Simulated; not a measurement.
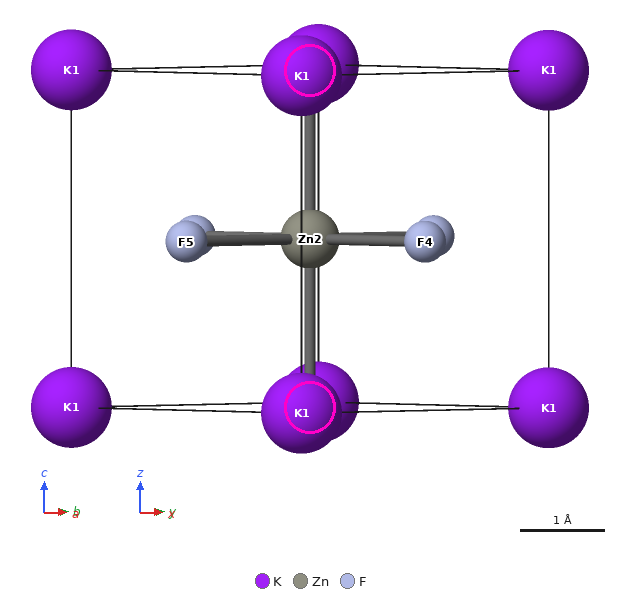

A scan of solid KZnF₃ (Pm-3m): F3 (one in each cell of 5 atoms) is moved over the plane of the Cartesian directions [1 1 0] and z, all else fixed. The picture shows the reference cell. The ringed atoms are those of the scanned coordinate. The picture is a ball-and-stick view of the cell of the calculation, seen nearly along the normal of the scanned plane.

All numbers below come from DFT PBE, scalar-relativistic, plane waves, PAW. Set-up: plane-wave cutoff 420 eV; k-point mesh 6 × 6 × 6; occupations gaussian; smearing width 0.05 eV; no spin polarisation. Energies (free energies at the smearing named) are counted from the cell as listed in its source, which wasn't relaxed.

Input file:
```yaml
crystal:
  lattice:
    - [4.05, 0.0, 0.0]
    - [0.0, 4.05, 0.0]
    - [0.0, 0.0, 4.05]
  atoms:
    - { symbol: K, position: [0.0, 0.0, 0.0] }
    - { symbol: Zn, position: [0.5, 0.5, 0.5] }
    - { symbol: F, position: [0.5, 0.5, 0.0] }
    - { symbol: F, position: [0.0, 0.5, 0.5] }
    - { symbol: F, position: [0.5, 0.0, 0.5] }
basis:
  ecutwfc: 420
kpoints:
  mp_grid: { grid: [6, 6, 6] }
hamiltonian:
  xc: pbe
scf:
  occupations: { method: gaussian, width: 0.05 }
output:
  forces: true
  stress: true
  eigenvalues: true
```

Run as
```bash
dft run input.yaml --threads 1 --pin off --max-ram 2560MiB --backend cpu --events-out ev --progress --plain --runs-dir out
```

Give the energy at each point on a grid with rows −0.30, −0.15, 0.00, 0.15, 0.30 and columns −0.30, −0.15, 0.00, 0.15, 0.30 (displacement along [1 1 0] (Å); displacement along z (Å)).

Answer. Rows: displacement along [1 1 0] (Å); columns: displacement along z (Å); values in meV/cell.

|  | −0.30 | −0.15 | 0.00 | 0.15 | 0.30 |
| --- | --- | --- | --- | --- | --- |
| −0.30 | 649 | 211 | 93 | 211 | 649 |
| −0.15 | 632 | 151 | 22 | 151 | 632 |
| 0.00 | 631 | 134 | 0 | 134 | 631 |
| 0.15 | 632 | 151 | 22 | 151 | 632 |
| 0.30 | 649 | 211 | 93 | 211 | 649 |

In pairs of (displacement along [1 1 0] (Å); displacement along z (Å)): the lowest computed point lies at (0.00, 0.00) (0 meV/cell), the highest at (−0.30, −0.30), (0.30, 0.30), (0.30, −0.30), (−0.30, 0.30) (649 meV/cell).  Over the ranges scanned the energy rises more along the second axis, the displacement along z.

As a map, interpolated between the computed points (dots):

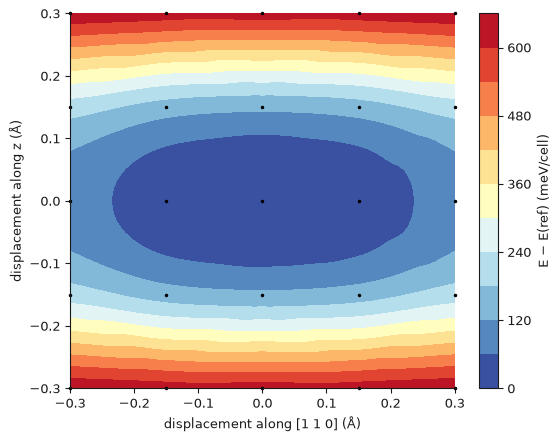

Time and hardware: 9 of the runs behind this (PBE single point; inputs of 5 atoms) took 2.4 to 16 s of wall time each (median 8.3 s), on one thread of Arm Neoverse V1 or Arm Neoverse V2. The hosts were shared, so the times are rough. The program was a development build.
